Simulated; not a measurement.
# ZrSi2: element swaps in one structure

Aim: put other elements on the sites of ZrSi2 (Zr → Hf; Si → Ge, Zr → Hf), relax each crystal within the symmetry of the start, and see how size, gap and stability follow.

Computed with an electronic-structure code (DFT PBE, scalar-relativistic, plane waves, PAW, unless a step's input says otherwise).

3 further runs of the same task are left out: 1 that didn't finish, 2 set aside as unsound or not needed.

### 1 Starting point

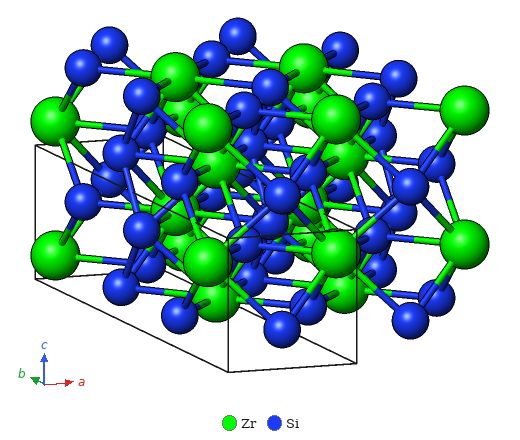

The starting structure, seen slightly off an axis (zirconium green, silicon blue). 2×1×2 cells are drawn. The cell drawn here is the conventional one.

Structure file:

```cif
data_structure
_symmetry_space_group_name_H-M 'Cmcm'
_symmetry_Int_Tables_number 63
_cell_length_a 3.7052
_cell_length_b 14.7880
_cell_length_c 3.6791
_cell_angle_alpha 90.000
_cell_angle_beta 90.000
_cell_angle_gamma 90.000
_cell_volume 201.58
loop_
_atom_site_label
_atom_site_type_symbol
_atom_site_symmetry_multiplicity
_atom_site_Wyckoff_symbol
_atom_site_fract_x
_atom_site_fract_y
_atom_site_fract_z
_atom_site_occupancy
Zr1 Zr 4 c 0.00000 0.10533 0.25000 1
Si1 Si 4 c 0.00000 0.44690 0.25000 1
Si2 Si 4 c 0.50000 0.24969 0.25000 1
```

This cell was relaxed beforehand with the same method: volume 16.80 Å³/atom, gap on the mesh none (metal).

### 2 Swap Zr → Hf

The start of HfSi2: fractional positions of relaxed ZrSi2, cell scaled by 1.000, a guess from tabulated radii.

### 3 Probe: one point at the start (HfSi2)

Input file input.yaml:

```yaml
crystal:
  lattice:
    - [1.8525903369, -7.394013125, 0.0]
    - [1.8525903369, 7.394013125, 0.0]
    - [0.0, 0.0, 3.6790720029]
  atoms:
    - { symbol: Hf, position: [0.8946665383, 0.1053334617, 0.75] }
    - { symbol: Hf, position: [0.1053334617, 0.8946665383, 0.25] }
    - { symbol: Si, position: [0.5530999453, 0.4469000547, 0.75] }
    - { symbol: Si, position: [0.4469000547, 0.5530999453, 0.25] }
    - { symbol: Si, position: [0.2503123055, 0.7496876945, 0.75] }
    - { symbol: Si, position: [0.7496876945, 0.2503123055, 0.25] }
basis:
  ecutwfc: 420
kpoints:
  mp_grid: { grid: [6, 6, 6] }
hamiltonian:
  xc: pbe
scf:
  occupations: { method: gaussian, width: 0.1 }
output:
  forces: true
  stress: true
  eigenvalues: true
```

The run is started by

```sh
$ dft run input.yaml --threads 1 --pin off --max-ram 2560MiB --backend cpu --events-out ev --progress --plain --runs-dir out
```

Log, cut to the lines that bear on the results:

```text
[...]
SCF converged after 7 iterations
Free energy (F): -33989.310020 eV
[...]
E sigma→0 (E₀):  -33989.305916 eV
Entropy (-TS):   -0.008208 eV (-1.368 meV/atom)
Fermi energy:    15.064272 eV
[...]
--- Forces (eV/Å), atoms counted from 1 ---
  atom   1  Hf     0.00000000     0.11088399     0.00000000
  atom   2  Hf     0.00000000    -0.11088399     0.00000000
  atom   3  Si     0.00000000    -0.08460514     0.00000000
  atom   4  Si     0.00000000     0.08460514     0.00000000
  atom   5  Si     0.00000000     0.02945302     0.00000000
  atom   6  Si     0.00000000    -0.02945302     0.00000000
[...]
--- Stress (GPa, compression-positive) ---
       -2.026761       0.000000       0.000000
        0.000000      -3.322508       0.000000
        0.000000       0.000000      -3.056218
  P = ⅓ Tr σ = -2.8018 GPa (-28.018 kbar)
--- Band table (eV; the first three rows and the last of 52) ---
[...]
```

It took 13 s on 1 thread of Intel Xeon Platinum 8175M at 2.50GHz (Skylake/Cascade Lake), shared host; peak memory 0.49 GiB.

From the probe: pressure -2.8 GPa, largest force 0.11 eV/Å, gap on this mesh none (metal). The gap decides the next run's mesh: 10×10×10 points.

(Continued in part 2 of 4.)
